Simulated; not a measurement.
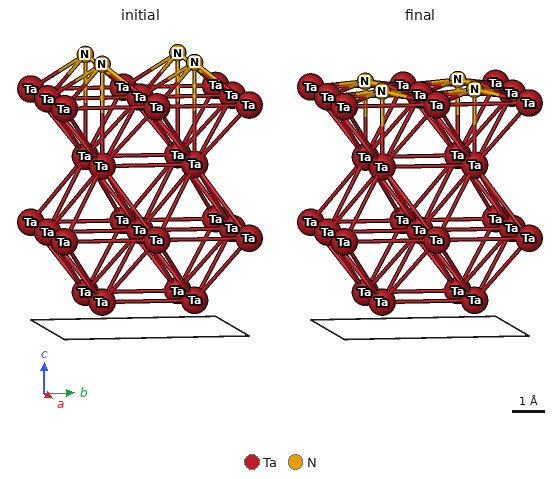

The structure of a slab of composition Ta$_{4}$N (cut from the Fm-3m phase) before (left) and after (right) a constrained relaxation, at one scale.

The picture is a ball-and-stick view of the 2 × 2 repeat of the cell, outlined in the plane, without the vacuum, seen slightly off an axis.

Case: N put over a Ta atom of a lower plane. The slab is the (1 0 0) face of Ta with N on it. 2 atoms are held fixed.

The calculation used DFT PBEsol, scalar-relativistic, plane waves, PAW.

The input:
```yaml
crystal:
  lattice:
    - [2.9525883348, 0.0, 0.0]
    - [0.0, 2.9525883348, 0.0]
    - [0.0, 0.0, 25.2633857008]
  atoms:
    - { symbol: Ta, position: [0.5, 0.5, 0.3364552994] }
    - { symbol: Ta, position: [0.0, 0.0, 0.4190964489] }
    - { symbol: Ta, position: [0.5, 0.5, 0.5065613038] }
    - { symbol: Ta, position: [0.0, 0.0, 0.585864131] }
    - { symbol: "N", position: [0.5, 0.5, 0.6341553622] }
basis:
  ecutwfc: 420
kpoints:
  mp_grid: { grid: [10, 10, 1] }
hamiltonian:
  xc: pbesol
scf:
  occupations: { method: gaussian, width: 0.1 }
output:
  forces: true
  eigenvalues: true
  write_density: true
  write_potential: true
  elf: true
  volumetric_format: npy
relax:
  adjacent_minimum: "off"
  f_tol: 0.03
  max_steps: 70
  constraints: [{ sites: [0, 1] }]
efield:
  axis: 3
  dipole_correction: true
  ramp_width: 0.04
```

Command:
```bash
dft run input.yaml --threads 2 --pin off --max-ram 5120MiB --backend cpu --events-out ev --progress --plain --runs-dir out
```

Summarise the run.

The largest move is that of N5, 0.85 Å along the normal (−c). By element the largest moves are N 0.85 Å, Ta 0.07 Å. The cell doesn't change. Some distances before and after: Ta3–N5 3.223 → 2.398 Å, Ta4–N5 2.418 → 2.110 Å, Ta3–Ta4 2.894 → 2.956 Å, Ta2–Ta3 3.040 → 3.023 Å. Bond angles that change, for instance: Ta4–N5–Ta4 119.4° → 163.3°, Ta4–N5–Ta4 75.3° → 88.8°. Over 6 geometry steps the energy falls by 2.891 eV per cell of the calculation. Largest force component left free by the constraints: 6 eV/Å at the start, 0.0036 eV/Å at the end. The run took 30 s on 2 threads of Intel(R) Xeon(R) 6975P-C (Granite Rapids) (shared host), peak memory 0.55 GiB.

Limits of the set-up: the cell has an odd number of electrons but was run without spin polarisation; the periodic images lie only 3.0 Å apart, so the values are limited by the cell's size.
